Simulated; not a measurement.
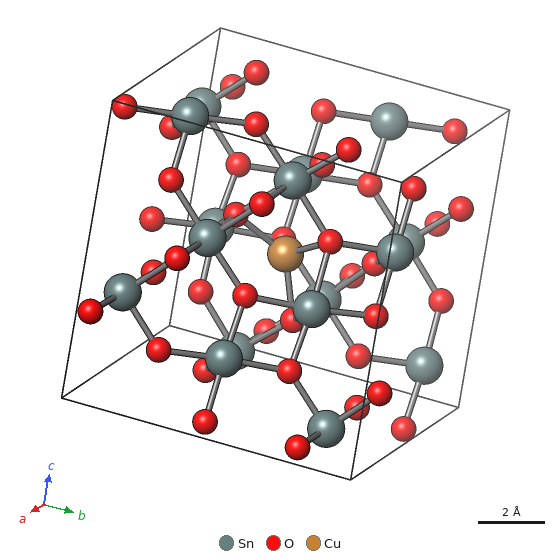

Ball-and-stick representation of a periodic structure, projected slightly off an axis. Thin lines show the supercell, with boundary atoms drawn in all their periodic places. The host is SnO₂, in a cell of 48 sites, and the cell is neutral.

### How does this supercell depart from the perfect host?

An interstitial copper atom. It is bonded to four O at about 2.0 Å. Some metal-metal contacts may not be counted.

Level of theory: DFT PBE, scalar-relativistic, plane waves, PAW. Settings were 420 eV cutoff, k-mesh 2×2×2, Gaussian smearing of 0.01 eV, collinear spins.

### Does the calculation give a net moment?

Yes, a net moment of 0.3 μB per cell in this solution.

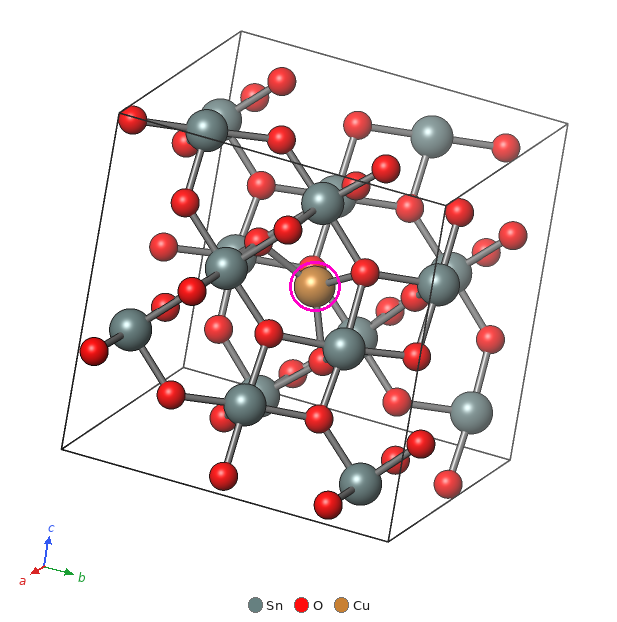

The same cell with a ring at the defect's site.

The atoms were relaxed in the host's cell with the program, DFT PBE, scalar-relativistic, plane waves, PAW.

The PBE relaxation behind this (49 atoms in its input) took 13 min of wall time on 4 threads of AMD EPYC 7R43 (Zen 3), with a peak memory of 3.4 GiB. The machine was shared, so the time is rough. The program was a development build.
